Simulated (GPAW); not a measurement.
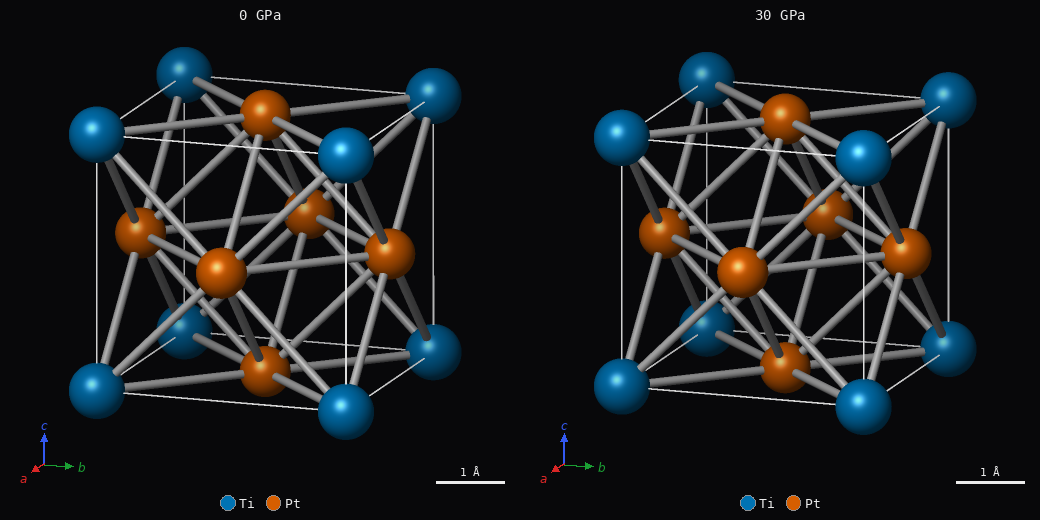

TiPt₃, Cu₃Au (L1₂) type, space group Pm-3m (No. 221), relaxed (cell and atoms) under a series of hydrostatic pressures; the conventional cell is drawn at the lowest and the highest, to one scale (sticks follow a distance rule). The start was a structure as deposited in the Crystallography Open Database.

Alike in all runs: GPAW 26.7.0; functional PBEsol; potentials PAW data sets generated in the run's folder for this functional; cutoff 600 eV; k mesh 6 × 6 × 6 on the run's cell of 4 atoms; occupations fermi-dirac, width 0.05 eV; no spin polarisation; no spin-orbit coupling.

```tsv
pressure (GPa)	volume (Å³/atom)	a (Å)
0.0	14.815	3.899
2.0	14.704	3.889
5.1	14.544	3.875
10.0	14.309	3.854
19.9	?	?
29.8	13.537	3.783
```

> What equation of state do the given rows imply, and what volume does it predict for the missing row?

The fit gives V0 = 14.81 Å³/atom, B0 = 264 GPa and B0′ = 4.9, which puts the volume at 19.9 GPa at 13.89 Å³/atom. The run gave volume 13.892 Å³/atom; a 3.816 Å.

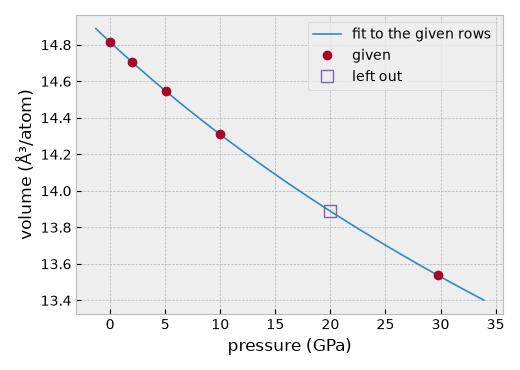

Volume against pressure, with the fit. The structure was kept in its own symmetry, so a change to another phase within this range wouldn't be seen.

Caveat: later steps reuse the first step's grids; spin-orbit coupling is left out, which matters for Pt, if less for volumes and forces than for levels.

Time and hardware: 6 timed runs behind this (PBEsol cell relaxation; inputs of 4 atoms) took 63 s to 1.7 min of wall time each (median 85 s), on one thread of Intel Xeon 6975P-C (Granite Rapids). The hosts were shared with other jobs, which can slow a run.
